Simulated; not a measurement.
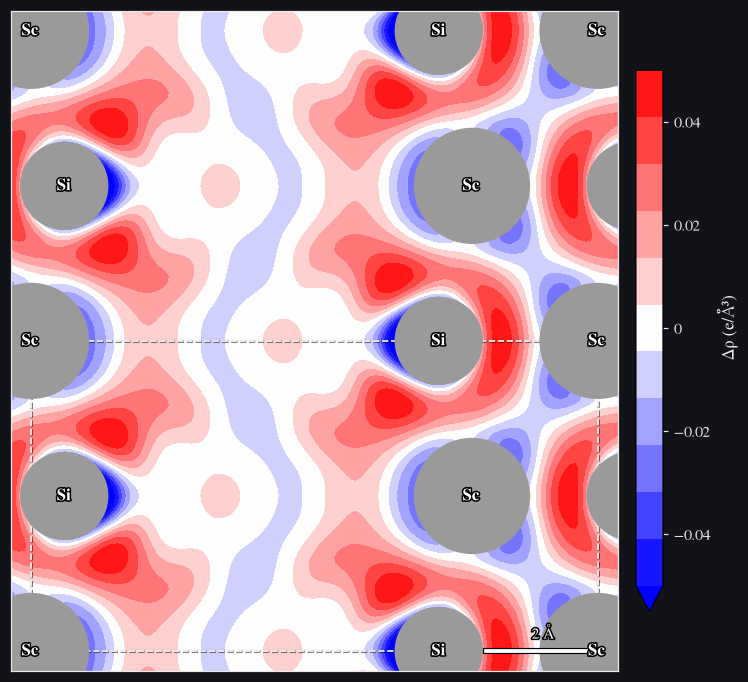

The picture shows: ScSi. Bonding charge density, ρ(crystal) − Σ ρ(neutral atoms): a map on the (101) plane of the conventional cell, with grey discs over the atomic cores. Cores are masked to 1.0 Å (Sc) and 0.8 Å (Si).

Space group Cmcm. The cell comes from a database of computed structures, not from a measurement.

The calculation used an electronic-structure code, DFT r2SCAN, scalar-relativistic, plane waves, PAW.

Core electrons are frozen (PAW), so the fields are smoothed inside the atomic spheres.

Describe the bonding charge.

Si–Si (2.43 Å): Δρ is +0.08 e/Å³ at the midpoint (this contact isn't in the plane drawn).
- Sc–Si (2.77 Å): Δρ is +0.019 e/Å³ at the midpoint, so little or no bond charge builds up halfway.
- Sc–Sc (3.31 Å): Δρ is −0.016 e/Å³ at the midpoint (this contact isn't in the plane drawn).
- Over the whole cell, outside the masked cores, the largest gain, 0.08 e/Å³, lies 1.2 Å from a silicon nucleus, and the largest loss lies at the edge of the masked core of Si.
- In all about 0.17 e an atom is rearranged against the free atoms.
- Bader charges: Sc +1.47 and Si −1.47 e. Among metals such charges hang on how the charge between the atoms is shared out.

Metal or insulator at this level?

It is metallic at this level of theory.

Run time: the run behind this (4 atoms in its input) took 74 s of wall time on one thread of Arm Neoverse V2, with a peak memory of 0.77 GiB. The command was `dft run input.yaml --threads 1 --pin off --max-ram 2560MiB --backend cpu --events-out ev --progress --plain --runs-dir out`. The host was shared with other jobs. The program was a development build.
